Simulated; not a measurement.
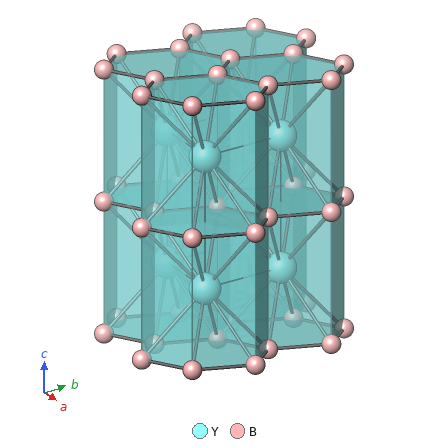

System: YB₂, space group P6/mmm (No. 191). The picture shows the cell.

Input file:
```
crystal:
  lattice:
    - [3.2704027769, 0.0, 0.0]
    - [-1.6352013884, 2.8322518854, 0.0]
    - [0.0, 0.0, 3.8397101578]
  atoms:
    - { symbol: "Y", position: [0.0, 0.0, 0.0] }
    - { symbol: B, position: [0.3333333333, 0.6666666667, 0.5] }
    - { symbol: B, position: [0.6666666667, 0.3333333333, 0.5] }
basis:
  ecutwfc: 420
kpoints:
  mp_grid: { grid: [12, 12, 12] }
hamiltonian:
  xc: pbe
scf:
  occupations: { method: fermi_dirac, width: 0.15 }
output:
  eigenvalues: true
phonons:
  method: dfpt
  eigenvectors: true
  qmesh: [3, 3, 2]
  temperatures: { t_max: 1000, t_step: 100 }
  qpath:
    path:
      - [[0.0, 0.0, 0.0], [0.5, 0.0, 0.0], [0.33333333, 0.33333333, 0.0], [0.0, 0.0, 0.0], [0.0, 0.0, 0.5], [0.5, 0.0, 0.5], [0.33333333, 0.33333333, 0.5], [0.0, 0.0, 0.5]]
      - [[0.5, 0.0, 0.5], [0.5, 0.0, 0.0]]
      - [[0.33333333, 0.33333333, 0.5], [0.33333333, 0.33333333, 0.0]]
    npoints: 8
```

Run as:
```bash
dft run input.yaml --threads 2 --pin off --max-ram 6144MiB --backend cpu --events-out ev --progress --plain --runs-dir out
```

Method: harmonic phonon frequencies at the irreducible points of a q mesh with atoms at rest in the given cell, q in fractions of the reciprocal cell vectors, no long-range term at q = 0, imaginary frequencies are negative, the first points where there are many; plane waves with PAW datasets. Level: PBE, no spin polarisation.

wave cutoff 420 eV; k mesh 12×12×12; occupations Fermi–Dirac; smearing width 0.15 eV; volume relative to the relaxed cell 0.98; phonon method linear response; q mesh 3×3×2.

Predict the phonon frequencies at several wave vectors (in fractions of the reciprocal vectors of the given cell).

No frequency is imaginary, so the structure is stable to these displacements at the wave vectors computed. The highest mode among the wave vectors computed lies at 669.8 cm⁻¹, at (0 0.33 0).

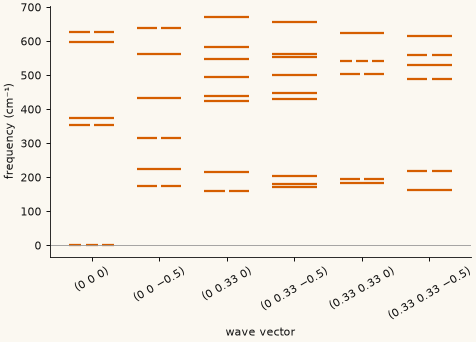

Imaginary frequencies are drawn as negative.

Limits of the calculation: levels loosely converged; metal sensitive to the k mesh.

Time and hardware: the PBE phonon run behind this took 3.7 min of wall time on 2 threads of Intel Xeon Platinum 8259CL (Skylake/Cascade Lake), with a peak memory of 0.95 GiB. The host was shared with other jobs. The program was a development build.
